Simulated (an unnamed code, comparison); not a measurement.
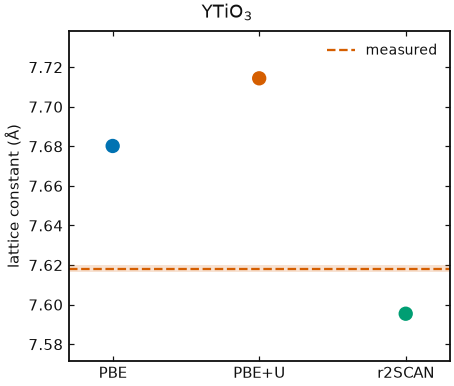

Plotted: lattice constant b (Pnma, standard setting) by several levels of theory beside the measured value for YTiO₃, space group Pnma (No. 62).

Calculation (unnamed code): density functional and related methods for the ideal system with static nuclei, beside a published experiment.

- measurement temperature: 298 K

The measurement: single-crystal synchrotron X-ray diffraction; single crystal.

Settings: PBE: 420 eV, k mesh 4×4×6, own relaxed cell; PBE+U: 420 eV, k mesh 4×4×4, own relaxed cell; r2SCAN: 500 eV, k mesh 4×4×6, own relaxed cell.

Levels marked +U use U_eff: Ti 3 eV.

What is the measured value?

Answer. The measured value is 7.6182 ± 0.0016 Å.

Which level comes nearest, and how far is each from the measurement?

Answer. Nearest: r2SCAN. From nearest to farthest: r2SCAN 7.595 (−0.3 %); PBE 7.680 (+0.8 %); PBE+U 7.714 (+1.3 %) (values in Å).

Do the levels err to one side?

Answer. The measurement lies within the span of the levels.

Keep in mind: about the measurement and the calculation: same cell edge in the same Pnma setting; measured at room temperature, computed for static nuclei at zero temperature.

Notes kept with the whole set of runs made for this paper; some concern runs or levels that aren't shown here:
- Several PBE runs start on purpose from the saved state of the run before and warn of a different spin seed; their moments stay within 0.005 μB of the ground state's.
- Several PBE+U runs start on purpose from the saved state of the run before and warn of a different spin seed; their moments stay within 0.005 μB of the ground state's.
- Several r2SCAN runs start on purpose from the saved state of the run before and warn of a different spin seed; their moments stay within 0.005 μB of the ground state's.
- Under +U the open shells can settle in a state that is not the lowest; the run searched for lower states on a coarse mesh only.

Wall-clock times with 20 atoms in the input, where recorded: PBE+U fixed-volume relaxation, 1.7 min on 8 threads of AMD EPYC 7R43 (Zen 3); r2SCAN fixed-volume relaxation, 2 min on 8 threads of AMD EPYC 7R43 (Zen 3); PBE cell relaxation, 4.7 min on 4 threads of Intel Xeon Platinum 8488C (Sapphire Rapids). Launch command of the longest: `dft run input.yaml --threads 4 --pin off --max-ram 10240MiB --backend cpu --events-out ev --progress --plain --runs-dir out`. This isn't a like-for-like benchmark. The hosts were shared, so the times are rough. The unnamed code was a development build.
